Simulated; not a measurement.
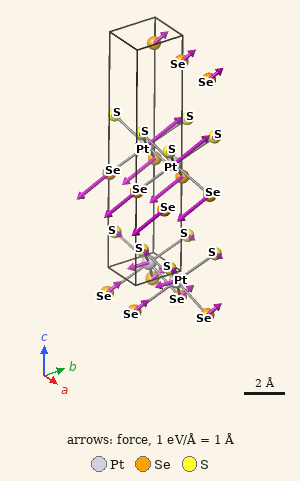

Starting geometry of a crystal of PtSeS (set up in P1) (coarse preliminary run) with the computed forces as purple arrows. The picture is a ball-and-stick view of the cell of the calculation, repeated 2 × 1 × 1 with one cell outlined, seen slightly off an axis.

All numbers below come from DFT PBE, scalar-relativistic, plane waves, PAW. (plane-wave cutoff 420 eV; k-point mesh 6 × 6 × 1; occupations gaussian; smearing width 0.1 eV; no spin polarisation; cell and atoms relaxed; force threshold 0.025 eV/Å; at most 60 steps)

Q: Is this structure relaxed? If not, where do the atoms go?

A: It isn't relaxed: the largest force vector, on a Pt atom, is 2.42 eV/Å. The final displacements follow the starting forces only in part (cosine between the two patterns 0.68). Over 3 accepted moves (4 points after the start) the energy falls by 47.7 meV per atom. Largest force component: 2.1 eV/Å at the start, 0.02 eV/Å at the end. The pressure goes from −0.17 to −0.06 GPa. At 1 point the geometry stayed and the basis and grid were re-selected for the new cell (energy shift of 0.1 meV per atom at most each time). The atom that moves furthest relative to the cell is a Se atom (0.16 Å along [1 3 1]). By element the largest moves are Se 0.16 Å, S 0.06 Å, Pt 0.05 Å. The drawn cell changes as follows: a 3.721 → 3.665 Å (−1.5 %), b 3.652 → 3.667 Å (+0.4 %), c 12.263 → 12.735 Å (+3.9 %), α 91.0° → 89.8°, β 88.9° → 89.8°; the volume changes by +2.7 %. Some distances before and after: Pt–Se 2.323 → 2.500 Å, Pt–Se 2.630 → 2.501 Å, Pt–Se 2.573 → 2.500 Å, Pt–S 2.507 → 2.435 Å. Among the angles between lasting bonds that change: Pt–Se–Pt 99.5° → 94.3°, Se–Pt–Se 99.5° → 94.3°, Se–Pt–S 79.4° → 84.0°. The space group stays P1 (No. 1).

Cost: the PBE cell relaxation behind this (6 atoms in its input) took 37 s of wall time on one thread of Intel Xeon 6975P-C (Granite Rapids), with a peak memory of 0.48 GiB. Command: `dft run input.yaml --threads 1 --pin off --max-ram 2560MiB --backend cpu --events-out ev --progress --plain --runs-dir out`. The host was shared, and the program was a development build.
